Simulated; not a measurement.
System: Ti, space group Im-3m (No. 229).

Starting cell:
```yaml
crystal:
  lattice:
    - [-1.64100, 1.64100, 1.64100]
    - [1.64100, -1.64100, 1.64100]
    - [1.64100, 1.64100, -1.64100]
  atoms:
    - { symbol: Ti, position: [0.00000, 0.00000, 0.00000] }
```

Calculation: biaxial strain in the xy plane and strain along z of a crystal, fractional coordinates fixed, by plane-wave density functional theory with PAW datasets, free energies less that of the undisturbed cell. Level: r2SCAN, no spin polarisation.

wave cutoff 500 eV; k mesh 20×20×20; occupations Gaussian; smearing width 0.15 eV; k shift (0, 0, 0) (mesh steps); start as given.

Predict the map of the energy change over strain zz and strain xx = yy. The grid: strain zz −0.03, −0.015, 0, 0.015, 0.03 ; strain xx = yy −0.03, −0.015, 0, 0.015, 0.03.

At the origin a neighbouring grid point lies 4.60 meV/atom lower, so the given structure isn't at the minimum of this landscape. The energy change is least, −8.38 meV/atom, at strain zz of 0.03 and strain xx = yy of −0.03, and largest, 70.92 meV/atom, at strain zz of 0.03 and strain xx = yy of 0.03.

Energy change (meV/atom); rows strain xx = yy, columns strain zz:
```tsv
	-0.03	-0.015	0	0.015	0.03
-0.03	21.54	10.45	1.88	-4.33	-8.38
-0.015	2.58	-2.03	-4.37	-4.60	-2.90
0	-5.40	-3.70	0.00	5.57	12.84
0.015	-3.49	4.34	13.93	25.12	37.79
0.03	7.65	21.14	36.38	53.04	70.92
```

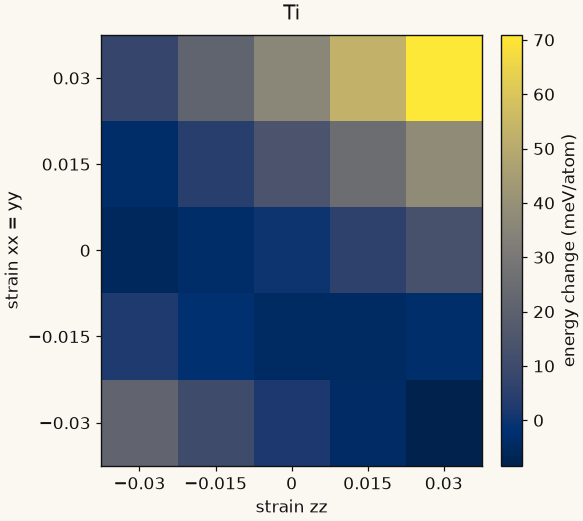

Keep in mind: reference crystal is not relaxed.

Cost: 24 of the runs behind this (r2SCAN single point) needed 4.3 to 13 s of wall time each (median 11 s), on one thread of AMD EPYC 7R43 (Zen 3). Launch command: `dft run input.yaml --threads 1 --pin off --max-ram 2560MiB --backend cpu --events-out ev --progress --plain --runs-dir out`. The hosts were shared with other jobs. The program was a development build.
